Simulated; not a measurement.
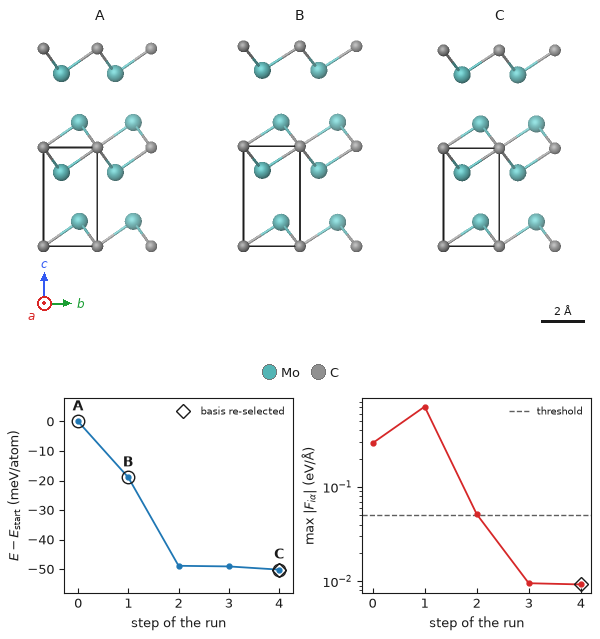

Frames of a relaxation of solid Mo₂C (a generated structure, set up in P-3m1) (coarse preliminary run), marked on the history of the run. Style: ball-and-stick. Shown: the cell of the calculation, repeated 1 × 2 × 2 with one cell outlined, along the a axis.

Case: Ta → Mo on all its sites, cell and atoms relaxed.

All numbers below come from DFT PBE, scalar-relativistic, plane waves, PAW.

Input
```yaml
crystal:
  lattice:
    - [2.9577656058, 0.0, 0.0]
    - [-1.4788828029, 2.5615001531, 0.0]
    - [0.0, 0.0, 4.7011858638]
  atoms:
    - { symbol: Mo, position: [0.3333333333, 0.6666666667, 0.2528875996] }
    - { symbol: Mo, position: [0.6666666667, 0.3333333333, 0.7471124004] }
    - { symbol: C, position: [0.0, 0.0, 0.0] }
basis:
  ecutwfc: 420
kpoints:
  mp_grid: { grid: [9, 9, 4] }
hamiltonian:
  xc: pbe
scf:
  occupations: { method: gaussian, width: 0.1 }
output:
  forces: true
  stress: true
  eigenvalues: true
relax:
  adjacent_minimum: "off"
  f_tol: 0.05
  max_steps: 60
  cell: { stress_tol: 0.5 }
```

Launched with:
```bash
dft run input.yaml --threads 1 --pin off --max-ram 1331MiB --backend cpu --events-out ev --progress --plain --runs-dir out
```

Question: Describe the path.

Answer: The largest moves relative to the cell, 0.018 Å, are those of Mo1 and Mo2. Mo1 goes along −c. C stays in place. The volume changes by +6.1 %, with a = b 2.958 → 3.060 Å (+3.5 %), c 4.701 → 4.658 Å (−0.9 %). Among the contacts that change: Mo1–Mo1 2.958 → 3.060 Å, Mo1–Mo2 2.883 → 2.931 Å, Mo1–C3 2.081 → 2.114 Å, Mo1–Mo2 (another image) 2.927 → 2.916 Å. Among the angles between lasting bonds that change: C3–Mo1–C3 90.6° → 92.8°, Mo1–C3–Mo1 90.6° → 92.8°, Mo1–C3–Mo2 89.4° → 87.2°. The space group stays P-3m1 (No. 164). After 3 accepted moves (4 points after the start) the energy has fallen by 50.2 meV per atom. The largest force component goes from 0.29 to 0.0093 eV/Å. Pressure: 18.38 GPa at the start and 0.23 GPa at the end. The SCF was repeated once at an unchanged geometry on a basis and grid sized afresh for the cell, which shifted the energy by 1.1 meV per atom at most. Energy changes below include the shifts from bases selected anew. From step 0 to 1: Mo atoms move most (0.06 Å), volume +11.3 %, energy −19.0 meV per atom. From step 1 to 4: Mo atoms move most (0.04 Å), volume −4.7 %, energy −31.2 meV per atom.

| step | E − E(0), meV/atom | largest force component, eV/Å | pressure, GPa | volume, Å³/atom | note |
| --- | --- | --- | --- | --- | --- |
| 0 | 0.00 | 0.2917 | 18.38 | 11.873 |  |
| 1 | -18.97 | 0.7116 | -9.02 | 13.212 |  |
| 2 | -48.88 | 0.0515 | -0.50 | 12.632 |  |
| 3 | -49.09 | 0.0095 | 0.14 | 12.595 |  |
| 4 | -50.17 | 0.0093 | 0.23 | 12.595 | same geometry, new basis |

Time and hardware: the PBE cell relaxation behind this (3 atoms in its input) took 3.7 s (wall time) on one thread (processor not recorded). The program was a development build.
